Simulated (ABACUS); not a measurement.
**A series of single points on In**

System: In (Im-3m, 1 atom in the cell).
Method: Kohn-Sham DFT of a periodic cell, PBE, PseudoDojo NC SR 0.4.1 PBE standard, no spin polarisation (ABACUS 3.10.1).

The 7 runs differ only in the geometry, by an even scaling of the cell at fixed fractional positions. The structure derives from a Materials Project entry.

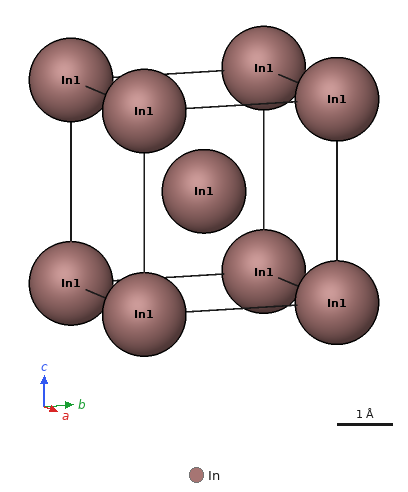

Figure 1. The structure of run 4 (spheres-only view of the cell 2 times as large as that of the calculation, set on its symmetry axes, seen slightly off an axis; atoms are numbered from 1 in the order of the input).

## Input of run 4
```
INPUT_PARAMETERS
suffix              In
calculation         scf
basis_type          lcao
pseudo_dir          ./
orbital_dir         ./
symmetry            1
dft_functional      pbe
ecutwfc             100
pseudo_rcut         10
nspin               1
nbands              11
ks_solver           genelpa
smearing_method     fd
smearing_sigma      0.00367493
scf_thr             1e-07
scf_nmax            100
mixing_type         broyden
mixing_beta         0.7
cal_force           1
cal_stress          1
out_mul             1
```

## File STRU of run 4
```
ATOMIC_SPECIES
In 114.8180 In.upf

NUMERICAL_ORBITAL
In_confined-atom_8au_2s2p2d.orb

LATTICE_CONSTANT
1.8897261246

LATTICE_VECTORS
-1.8825252400 1.8825252400 1.8825252400
1.8825252400 -1.8825252400 1.8825252400
1.8825252400 1.8825252400 -1.8825252400

ATOMIC_POSITIONS
Direct

In
0.0
1
0.0000000000 0.0000000000 0.0000000000 1 1 1
```

## File KPT of run 4
```
K_POINTS
0
Gamma
10 10 10 0 0 0
```

Command:
```bash
OMP_NUM_THREADS=1 mpirun -np 4 abacus > log
```

Lattice vectors (Å) and fractional positions of run 4:
```
  -1.882525    1.882525    1.882525
   1.882525   -1.882525    1.882525
   1.882525    1.882525   -1.882525
In  0.000000  0.000000  0.000000
```

Run 2 differs from it as follows:
```diff
--1.8825252400 1.8825252400 1.8825252400
-1.8825252400 -1.8825252400 1.8825252400
-1.8825252400 1.8825252400 -1.8825252400
+-1.8570825908 1.8570825908 1.8570825908
+1.8570825908 -1.8570825908 1.8570825908
+1.8570825908 1.8570825908 -1.8570825908
```

## Results, with one run withheld

| run | volume per atom (Å³) | free energy per atom, from the lowest run given (meV) | pressure (GPa) |
| --- | --- | --- | --- |
| 1 | 25.085 | 47.55 | 5.18 |
| 2 | 25.618 | ? | ? |
| 3 | 26.152 | 20.34 | 3.06 |
| 4 | 26.686 | 11.67 | 2.20 |
| 5 | 27.220 | 5.48 | 1.46 |
| 6 | 27.753 | 1.75 | 0.82 |
| 7 | 28.287 | 0.00 | 0.27 |

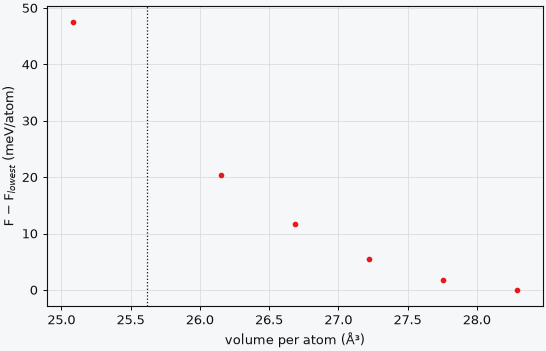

Figure 2. Free energy per atom of the runs given; the dotted line marks run 2.

Fit the runs given and predict run 2.

A cubic polynomial in V^(−2/3) (the Birch–Murnaghan form), fitted to the 6 runs given, misses them by at most 0.06 meV per atom. With x = V^(−2/3) − 0.11158 Å⁻², it reads F = 9.7175 + 4498.8 x + 5.3582e+05 x² + 5.8654e+06 x³ (meV per atom). At run 2 it gives 32.21 meV per atom, and the run itself gives 32.13. The slope of the fit gives a pressure −dF/dV of 4.06 GPa there, and the run prints 4.05 GPa. The fit has no minimum inside this range.

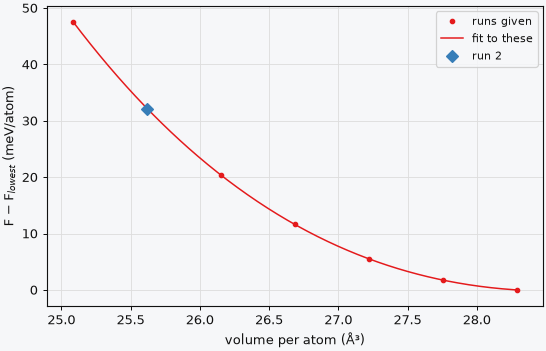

Figure 3. The fit and the withheld run.

## Some lines of the output (run 2)
```
[...]
                          Volume (Bohr^3) = 172.882
                             Volume (A^3) = 25.6185
 E_Fermi        0.8033268866         10.9298230138
 E_Fermi        0.7976672725         10.8528200146
 E_Fermi        0.7968688118         10.8419563985
 E_Fermi        0.7962994432         10.8342097419
 E_Fermi        0.7962974186         10.8341821956
 E_Fermi        0.7962967611         10.8341732497
 E_KS(sigma->0) -132.8976829678      -1808.1657393594
 E_Fermi        0.7962969882         10.8341763392
 final etot is -1808.1680923 eV
 EFERMI = 10.834176339 eV
 TOTAL-PRESSURE: 40.492202 KBAR
 !FINAL_ETOT_IS -1808.1680923315784639 eV
```

Notes: Points of doubt noted for this run: home made orbitals.

Wall-clock times: PBE single point, 6.7 s; PBE equation of state (6 runs), 6.2 to 7.6 s each. They ran on 4 MPI ranks of Intel Xeon at 2.5 GHz (Skylake/Cascade Lake). This isn't a like-for-like benchmark. The hosts were shared with other jobs, which can slow a run.
